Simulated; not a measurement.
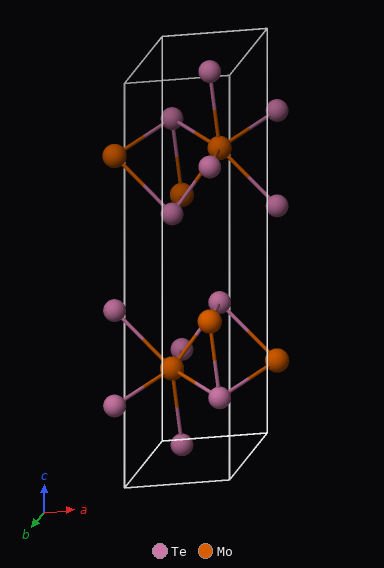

Figure: ball-and-stick view from a general direction. The edges of the conventional unit cell are marked. Atoms of adjacent cells appear where they bond to atoms in the box. Cell: a = 3.557 Å, b = 3.557 Å, c = 15.331 Å, α = 90.00°, β = 90.00°, γ = 120.00°.

What is this?

The compound is Te₂Mo. It belongs to space group P6_3/mmc (No. 194) and has a primitive hexagonal lattice. The arrangement is known as 2H molybdenite (MoS₂) type. The cell has 6 atoms, namely 4 Te, 2 Mo. Each Te atom is coordinated by three Mo in a trigonal pyramidal arrangement at about 2.7 Å. Mo bonds to six Te in a trigonal prismatic arrangement at about 2.7 Å. The contacts within bonding distance build Te2Mo layers parallel to (001).

It derives from a structure listed in the Materials Project. The geometry is the end of a relaxation with the program, DFT PBE, scalar-relativistic, plane waves, PAW.

Cost: the PBE cell relaxation behind this (6 atoms in its input) took 79 s on one thread of Intel Xeon 6975P-C (Granite Rapids), with a peak memory of 0.6 GiB. The host was shared with other jobs. The program was a development build.
